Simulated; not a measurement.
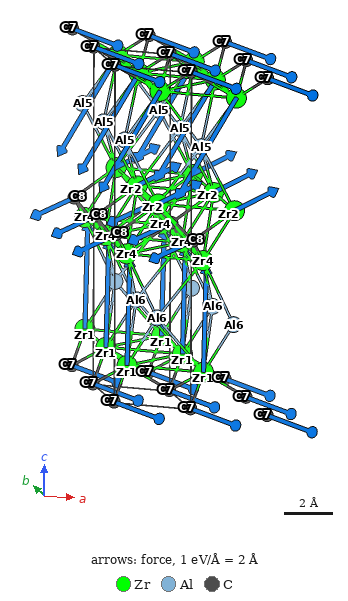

Starting geometry of a crystal of Zr2AlC (set up in P1) (coarse preliminary run) with the computed forces as blue arrows. A ball-and-stick model of the cell of the calculation, repeated 2 × 3 × 1 with one cell outlined, seen slightly off an axis.

The calculation used an electronic-structure code, DFT PBE, scalar-relativistic, plane waves, PAW.

Input
```yaml
crystal:
  lattice:
    - [3.2974959083, 0.056317428, -0.0490920814]
    - [-1.5999756259, 2.8383564865, -0.0103045546]
    - [-0.2160474007, -0.177099432, 14.62470857]
  atoms:
    - { symbol: Zr, position: [0.3446793069, 0.6551105318, 0.0821416812] }
    - { symbol: Zr, position: [0.6556883134, 0.3233607606, 0.5856592454] }
    - { symbol: Zr, position: [0.6765189672, 0.3217270735, 0.920661161] }
    - { symbol: Zr, position: [0.3437347519, 0.6799933954, 0.4120985603] }
    - { symbol: Al, position: [0.3098533416, 0.6576032654, 0.7509907758] }
    - { symbol: Al, position: [0.6397584638, 0.3038809025, 0.2481776192] }
    - { symbol: C, position: [0.0010800276, 0.0236277484, 0.0011453618] }
    - { symbol: C, position: [0.0286868276, 0.0346963224, 0.4991255953] }
basis:
  ecutwfc: 420
kpoints:
  mp_grid: { grid: [6, 6, 2] }
hamiltonian:
  xc: pbe
scf:
  occupations: { method: gaussian, width: 0.2 }
  lower_state_search: "off"
output:
  forces: true
  stress: true
  eigenvalues: true
relax:
  adjacent_minimum: "off"
  f_tol: 0.025
  max_steps: 60
  cell: { stress_tol: 0.25 }
```

Command:
```bash
dft run input.yaml --threads 1 --pin off --max-ram 2560MiB --backend cpu --events-out ev --progress --plain --runs-dir out
```

Q: What follows when this structure is relaxed?

A: It isn't relaxed: the largest force vector, on Zr3, is 2.91 eV/Å. The final displacements follow the starting forces only in part (cosine between the two patterns 0.79). Over 3 accepted moves (4 points after the start) the energy falls by 75.4 meV per atom. The largest force component goes from 2.5 to 0.0018 eV/Å. The pressure goes from 4.68 to −0.07 GPa. The SCF was repeated once at an unchanged geometry on a basis and grid sized afresh for the cell, which shifted the energy by 0.2 meV per atom at most. The largest move relative to the cell is that of Zr3, 0.12 Å along [−1 2 −1]. Largest moves by element: Zr 0.12 Å, C 0.11 Å, Al 0.10 Å. The volume changes by +1.1 %, with a 3.298 → 3.320 Å (+0.7 %), b 3.258 → 3.320 Å (+1.9 %), c unchanged at 14.627 Å, α 90.4° → 90.0°, β 91.7° → 90.0°, γ 118.4° → 120.0°. Near-neighbour distances that change, for instance: Zr3–C7 2.099 → 2.296 Å, Zr1–Zr3 2.999 → 3.172 Å, Zr1–Al6 3.233 → 3.067 Å, Zr1–C7 2.142 → 2.296 Å. Bond angles that change, for instance: Zr1–C7–Zr3 173.5° → 180.0°, Zr1–C7–Zr3 80.9° → 87.4°, Zr1–C7–Zr1 98.5° → 92.6°. The space group (tolerance 0.01 Å) goes from P1 (No. 1) to P6_3/mmc (No. 194).

Run time: the PBE cell relaxation behind this (8 atoms in its input) needed 39 s on one thread of AMD EPYC 9R45 (Zen 5), with a peak memory of 0.51 GiB. The host was shared, so the time is rough. The program was a development build.
